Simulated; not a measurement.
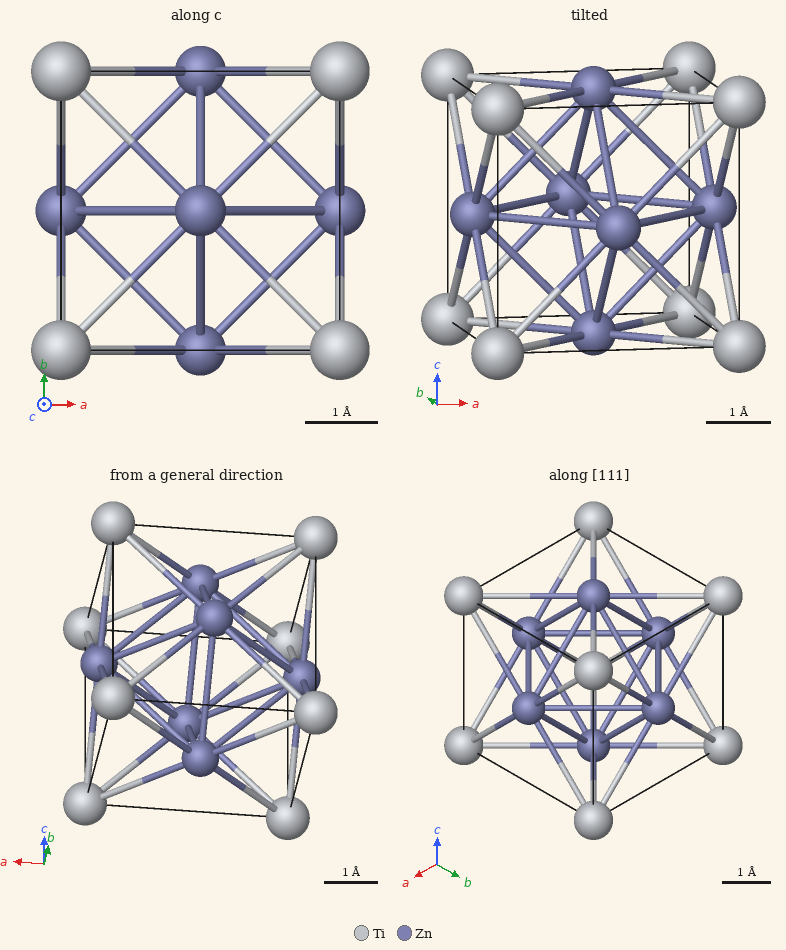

Structure drawing (ball-and-stick), viewed along the c axis, slightly off an axis, from a general direction and along [111]. Lines trace the edges of the conventional unit cell.

The cell is given by a = 3.879 Å, b = 3.879 Å, c = 3.879 Å, α = 90.00°, β = 90.00°, γ = 90.00°.

What composition does the cell have?

Answer. TiZn3. The cell holds 1 Ti, 3 Zn, counting shared atoms by their share.

Which of the 230 space groups is it?

Answer. Pm-3m (No. 221), with Ti on 1a and Zn on 3c.

Name the structure type.

Answer. Cu₃Au (L1₂) type.

In how many dimensions do the bonds extend?

Answer. The bonds build a three-dimensional framework.

The structure comes from a structure as deposited in the Crystallography Open Database. The cell was then strained or its atoms displaced on purpose. It went into a calculation with the program.

At this level of theory the run's own cell isn't at rest (stretched, at -6 GPa), so its distances can differ from those at equilibrium, the more so the softer the solid.

Time and hardware: the run behind this (4 atoms in its input) needed 7.2 s on one thread of Intel Xeon 6975P-C (Granite Rapids), with a peak memory of 0.58 GiB. The host was shared, and the program was a development build.
